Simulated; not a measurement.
System: SiMo₃, space group Pm-3n (No. 223).

The given structure:
```
CELL_PARAMETERS angstrom
4.86159 0.00000 0.00000
0.00000 4.86159 0.00000
0.00000 0.00000 4.86159
ATOMIC_POSITIONS crystal
Si 0.00000 0.00000 0.00000
Si 0.50000 0.50000 0.50000
Mo 0.25000 0.00000 0.50000
Mo 0.50000 0.75000 0.00000
Mo 0.75000 0.00000 0.50000
Mo 0.50000 0.25000 0.00000
Mo 0.00000 0.50000 0.75000
Mo 0.00000 0.50000 0.25000
```

Displacement pattern for amplitude 1 (x, y, z for each atom, in the order of the cell):
```tsv
atom	x	y	z
Si1	0.00	0.00	0.00
Si2	0.00	0.00	0.00
Mo3	-0.50	0.00	0.00
Mo4	0.00	-1.00	0.00
Mo5	0.50	0.00	0.00
Mo6	0.00	1.00	0.00
Mo7	0.00	0.00	0.50
Mo8	0.00	0.00	-0.50
```

How it was computed, with an electronic-structure code: a normal mode of the cell frozen into a crystal at growing amplitude, by plane-wave density functional theory with PAW datasets, free energies less that of the undisturbed cell, pressure positive in compression; scalar-relativistic. Level: PBEsol, no spin polarisation.

- wave cutoff: 420 eV
- k mesh: 8×8×8
- occupations: Gaussian
- smearing width: 0.15 eV
- k shift: (0, 0, 0) (mesh steps)
- start: relaxed

The points at mode amplitude −0.225, −0.075, 0.15 and 0.3 follow from computed ones by symmetry.

Describe the result: the energy change, force along the mode and pressure against mode amplitude. The mode amplitude takes the values −0.3000, −0.2250, −0.1500, −0.0750, 0.0000, 0.0750, 0.1500, 0.1875, 0.2250, 0.2625, 0.3000 Å.

The energy rises on both sides of the starting structure, which is therefore the lowest of these points. The energy change is 5722.9 meV/cell at mode amplitude −0.3000 Å and 5722.9 meV/cell at 0.3000 Å; the lowest computed point is at mode amplitude 0.0000 Å (0.0 meV/cell), in a single well. The force along the mode falls from 48.8 eV/Å at mode amplitude −0.3000 Å to −48.8 eV/Å at 0.3000 Å, and changes sign near 0.000 Å. The pressure goes from 27.3 GPa at mode amplitude −0.3000 Å to 27.3 GPa at 0.3000 Å, not monotonically, with a low of 0.0 GPa at 0.0000 Å.

| mode amplitude, largest move (Å) | energy change (meV/cell) | force along the mode (eV/Å) | pressure (GPa) |
| --- | --- | --- | --- |
| −0.3000 | 5722.9 | 48.8 | 27.3 |
| −0.2250 | 2883.0 | 28.9 | 14.6 |
| −0.1500 | 1191.6 | 17.0 | 6.5 |
| −0.0750 | 278.0 | 7.7 | 1.7 |
| 0.0000 | 0.0 | 0.0 | 0.0 |
| 0.0750 | 278.0 | −7.7 | 1.7 |
| 0.1500 | 1191.6 | −17.0 | 6.5 |
| 0.1875 | 1928.3 | −22.4 | 10.1 |
| 0.2250 | 2883.0 | −28.9 | 14.6 |
| 0.2625 | 4118.4 | −37.4 | 20.2 |
| 0.3000 | 5722.9 | −48.8 | 27.3 |

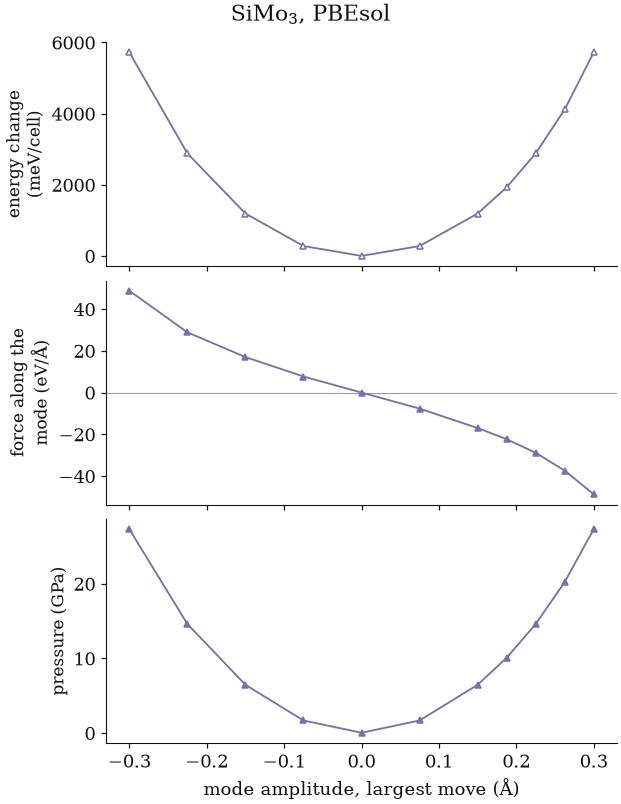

Limits of the calculation: atoms far too close at some points of the scan.

Cost: 7 of the runs behind this (PBEsol single point; inputs of 8 atoms) took 28 to 97 s of wall time each (median 71 s), on 2 threads of AMD EPYC (Zen 3). Launch command: `dft run input.yaml --threads 2 --pin off --max-ram 5120MiB --backend cpu --events-out ev --progress --plain --runs-dir out`. The hosts were shared, so the times are rough. The program was a development build.
